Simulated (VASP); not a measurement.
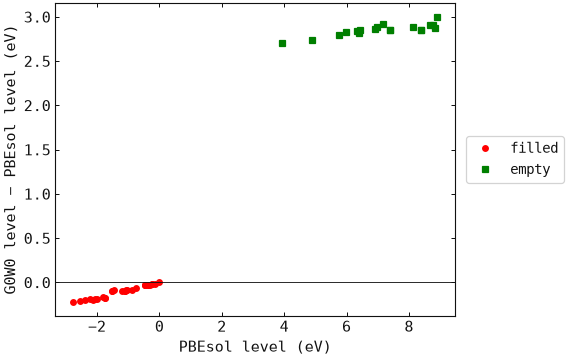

Change of each level from PBEsol to G0W0 against its PBEsol energy, both sets counted from their own valence top.

System: CsCl-type NaCl, space group Pm-3m (No. 221), 2 atoms in the cell; cubic a = 3.502 Å. Starting point: PBEsol, VASP PAW PBE potentials, release 64 (Cl_GW, Na_sv_GW), no spin polarisation, no spin-orbit coupling, 5×5×5 k mesh, 450 eV cutoff, Gaussian smearing of 0.01 eV (VASP 6.6.1). Many-body step: G0W0 with cutoff of the response function 150 eV, frequency points 48, empty bands 179 and GW iterations 1.

Q: What does G0W0 do to the gap?

A: Over the k points that were corrected, the smallest gap goes from 3.92 eV in PBEsol ((0.40, 0.40, 0.00) to Γ) to 6.63 eV in G0W0 ((0.40, 0.40, 0.00) to Γ), a change of +2.71 eV (+69 %).

Q: Is the valence band stretched or squeezed?

A: Down to 2.8 eV under the top, the filled levels drop by about 0.09 eV more for each eV of depth, so the valence band is stretched by about 9 %.

Q: Is the correction a rigid shift of the empty levels?

A: Counted from the valence top, the lowest empty level moves by +2.71 eV at Γ, +2.74 eV at (0.20, 0.00, 0.00) and +2.83 eV at (0.40, 0.40, 0.00); over the 10 points that were corrected the shifts run from +2.71 to +2.92 eV: a spread of 0.21 eV on a mean of 2.83 eV, so one scissor shift describes this level only roughly. The top filled level also moves against the valence top, by −0.17 eV at (0.40, 0.40, 0.40).

| k point | PBEsol direct gap (eV) | G0W0 direct gap (eV) |
| --- | --- | --- |
| Γ | 4.37 | 7.11 |
| (0.20, 0.00, 0.00) | 5.26 | 8.04 |
| (0.40, 0.40, 0.00) | 5.97 | 8.80 |

Bands, screening cutoff and mesh are small and nothing is extrapolated, so the quasiparticle values aren't converged. The PAW data sets were made with another functional. An odd mesh through Γ misses points on the zone boundary, where band edges often lie. The usual form of NaCl is rocksalt.

Run time: the VASP run behind this (2 atoms in its input) took 4.9 min (wall time) on one MPI rank of Intel Xeon Platinum 8259CL (Skylake/Cascade Lake). Launch command: `mpirun -np 1 vasp_std > vasp.out`. The host was shared with other jobs, which can slow a run.
